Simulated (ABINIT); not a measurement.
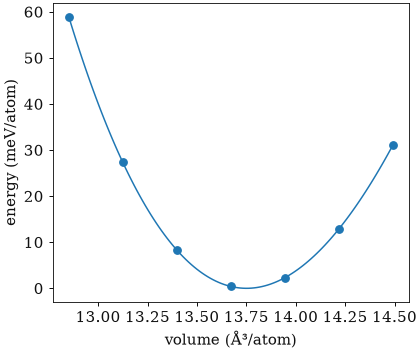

The plot gives the computed energy against volume.

Method: plane-wave DFT, no spin polarisation; energies at scaled volumes of the given cell, shape and fractions fixed, counted from the fit's minimum, third-order Birch-Murnaghan fit (ABINIT 10.8.3). Level: r2SCAN.

Question: For which of these solids was it computed?
A. MgS, Fm-3m (No. 225)
B. Rh, Fm-3m (No. 225)
C. InP, F-43m (No. 216)

Answer: B, Rh: energy from 0.40 meV/atom to 58.99 meV/atom, V0 13.75 Å³/atom, B0 279 GPa. The others give: MgS, energy from −0.02 meV/atom to 18.85 meV/atom, V0 17.64 Å³/atom, B0 80.5 GPa; InP, energy from 0.04 meV/atom to 42.57 meV/atom, V0 25.75 Å³/atom, B0 67.9 GPa.

For InP, limits of the calculation: pressures at fixed basis lie under the slope of the energies.

For MgS, limits of the calculation: pressures at fixed basis lie under the slope of the energies.

For Rh, limits of the calculation: coarse k mesh; pressures at fixed basis lie under the slope of the energies.

Run times: 3 timed runs behind this (r2SCAN equation of state) needed 2.4 to 8.2 min of wall time each, on 1 to 4 threads or MPI ranks of Arm Neoverse V2. Launch command of the longest: `abinit run.abi > log 2>&1`. The hosts were shared, so the times are rough.
